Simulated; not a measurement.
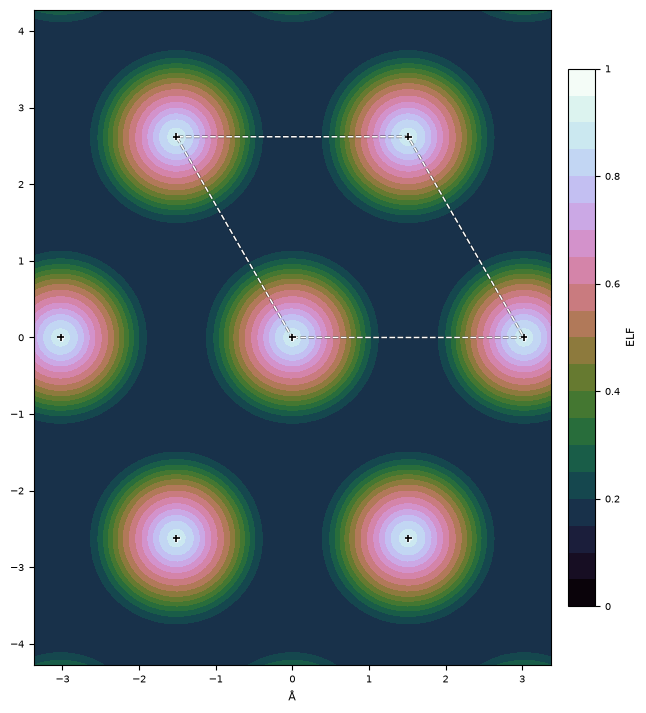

The electron localisation function on a plane through atoms (crosses mark nuclei in the plane).

The calculation used DFT PBE, scalar-relativistic, plane waves, PAW.

Candidates:
A. NbN, a = 2.99 Å, b = 2.99 Å, c = 11.28 Å, α = 90.00°, β = 90.00°, γ = 120.00°. Space group P6₃/mmc; a structure from a database of computed crystals, not necessarily the ambient phase.
B. Al₃GaN₄, a = 4.97 Å, b = 3.09 Å, c = 5.35 Å, α = 90.00°, β = 90.05°, γ = 90.00°. Space group Pm; a structure from a database of computed crystals, not necessarily the ambient phase; changed on purpose from its base cell (volume × 0.94, shape and atoms relaxed); computed pressure about 13 GPa in this cell.
C. Ag, a = 3.02 Å, b = 3.02 Å, c = 9.56 Å, α = 90.00°, β = 90.00°, γ = 120.00°. Space group P6₃/mmc; changed on purpose from its base cell (strain +0.030 along x and y, +0.000 along z, atoms carried along); computed pressure about −4 GPa in this cell.

Q: Which candidate gave the map?

A: Candidate C: Ag on the (001) plane of the conventional cell, which holds Ag. Ag–Ag (3.02 Å): the ELF is about 0.15 at the midpoint (no shared electron pair shows on this line).

Wall-clock times: PBE single point (2 runs, 4 to 8 atoms), 31 to 38 s each; PBE fixed-volume relaxation (8 atoms), 73 s. They ran on 2 threads of Intel Xeon at 2.5 GHz (Skylake/Cascade Lake). This isn't a like-for-like benchmark. The hosts were shared, and the program was a development build.
